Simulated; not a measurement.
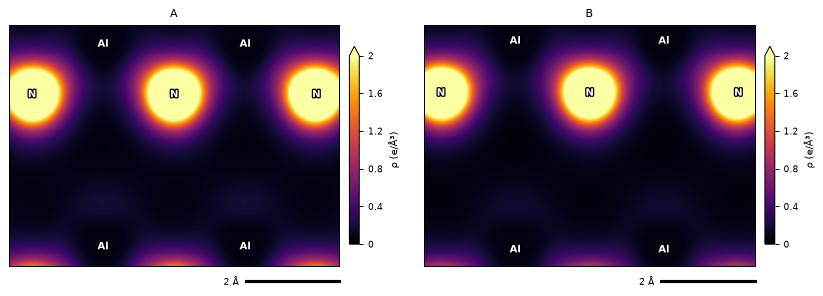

AlN. The valence charge density (pseudo) of two cells that differ in size and shape, on the (011̄) plane of each (indices in the axes of the calculation cell), at one length scale and on one colour scale: B has 11.3 Å³ an atom and A 10.0.

Space group I-4m2; a cell that goes back to a database of computed crystals (as listed there, or changed since), not necessarily the ambient phase.

All numbers below come from an electronic-structure code, DFT PBE, scalar-relativistic, plane waves, PAW.

Core electrons are frozen (PAW), and the valence fields are smoothed inside the atomic spheres.

The larger cell:

```
Al N
1.0
     0.00000    2.23461    2.26763
     2.23461    0.00000    2.26763
     2.23461    2.23461    0.00000
Al N
1 1
Cartesian
  0.0000 0.0000 0.0000
  3.3519 3.3519 3.4015
```

The smaller cell: a = 3.044 Å, b = 3.044 Å, c = 3.067 Å, α = 59.75°, β = 59.75°, γ = 60.51°.

> What changes from the larger cell to the smaller?

From the larger cell to the smaller, the shortest Al–N contact goes from 1.94 to 1.87 Å, and the density at its midpoint from 0.63 to 0.71 e/Å³; the pressure goes from −10 to 13 GPa.

Of two timed runs behind this (PBE single point; inputs of 2 atoms), the shorter needed 1 s of wall time and the longer 1.2 s, on 2 threads of Intel Xeon Platinum 8488C (Sapphire Rapids). The hosts were shared, so the times are rough. The program was a development build.
